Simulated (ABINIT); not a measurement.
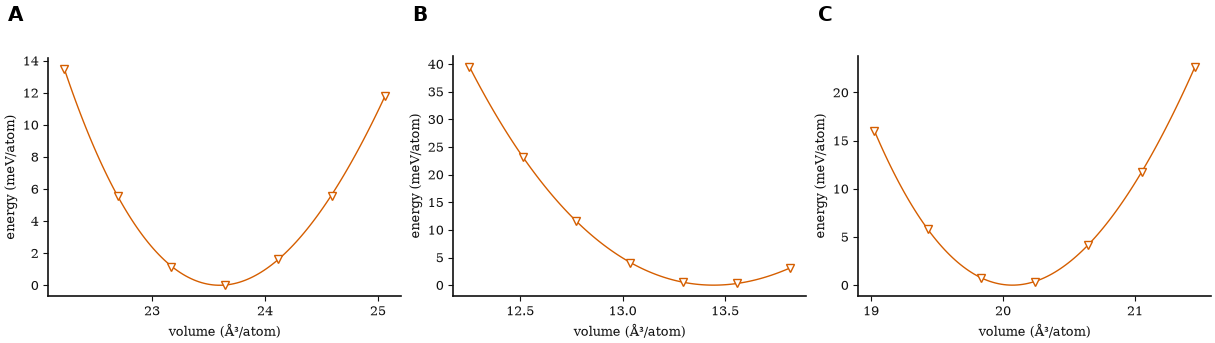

Each panel shows the energy against volume for one of these solids: AgBr, Fm-3m (No. 225); CdF₂, Fm-3m (No. 225); GaP, F-43m (No. 216).

How it was computed, with ABINIT 10.8.3: plane-wave DFT, no spin polarisation; energies at scaled volumes of the given cell, shape and fractions fixed, counted from the fit's minimum, third-order Birch-Murnaghan fit. Level: PBE with D4.

### Match the panels to the solids.

A is AgBr (energy from 0.04 meV/atom to 13.47 meV/atom, V0 23.6 Å³/atom, B0 47.4 GPa); B is CdF₂ (energy from 0.33 meV/atom to 39.48 meV/atom, V0 13.44 Å³/atom, B0 101 GPa); C is GaP (energy from 0.37 meV/atom to 22.66 meV/atom, V0 20.07 Å³/atom, B0 85.7 GPa).

For AgBr, limits of the calculation: pressures at fixed basis lie under the slope of the energies.

For CdF₂, limits of the calculation: pressures at fixed basis lie under the slope of the energies.

For GaP, limits of the calculation: pressures at fixed basis lie under the slope of the energies.

Run times: 3 timed runs behind this (PBE+D4 equation of state; inputs of 2 to 3 atoms) took 96 s to 3.9 min of wall time each, on one thread of Arm Neoverse V1 or Arm Neoverse V2. The hosts were shared with other jobs.
